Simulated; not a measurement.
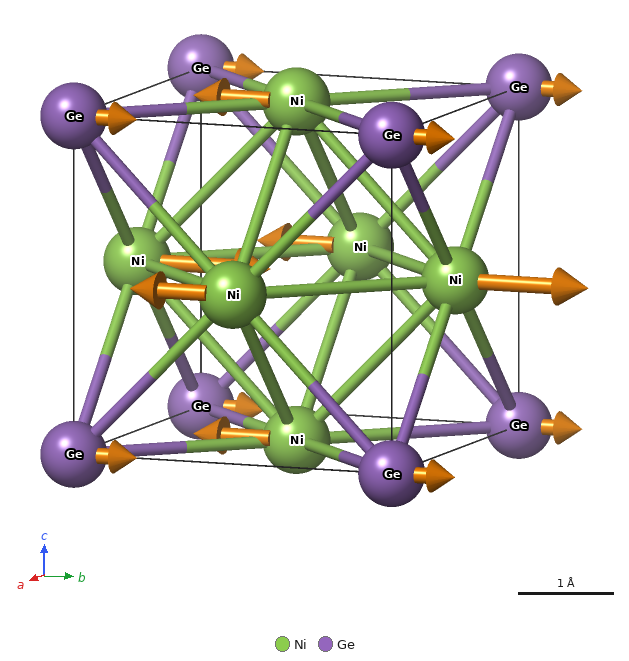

Phonons of solid Ni₃Ge at 1.02 times its rest volume, at the zone centre. The optical levels lie at 153 (×3), 172 (×3), 266 (×3) cm⁻¹. One mode is drawn. The orange arrows give the relative displacements of the atoms. Style: ball-and-stick. Shown: the cell of the calculation, slightly off an axis.

Theory: DFT PBE, scalar-relativistic, plane waves, PAW. Settings: plane-wave cutoff 420 eV; k-point mesh 12 × 12 × 12; occupations fermi dirac; smearing width 0.15 eV; no spin polarisation.

The frequencies depend somewhat on the k-mesh and the smearing.

### Which of these frequencies is the drawn mode's?

The level at 266 cm⁻¹. This is the T₁u mode (triply degenerate; one member of the set is drawn), the highest optical level, infrared-active by symmetry. All motion is along b; the kinetic energy is shared as Ni 93 %, Ge 7 %. The crystal is a metal, so free carriers screen the infrared response.

Run time: the PBE phonon run behind this took 2.6 min of wall time on 2 threads of Arm Neoverse V2, with a peak memory of 2.3 GiB. The host was shared, so the time is rough. The program was a development build.
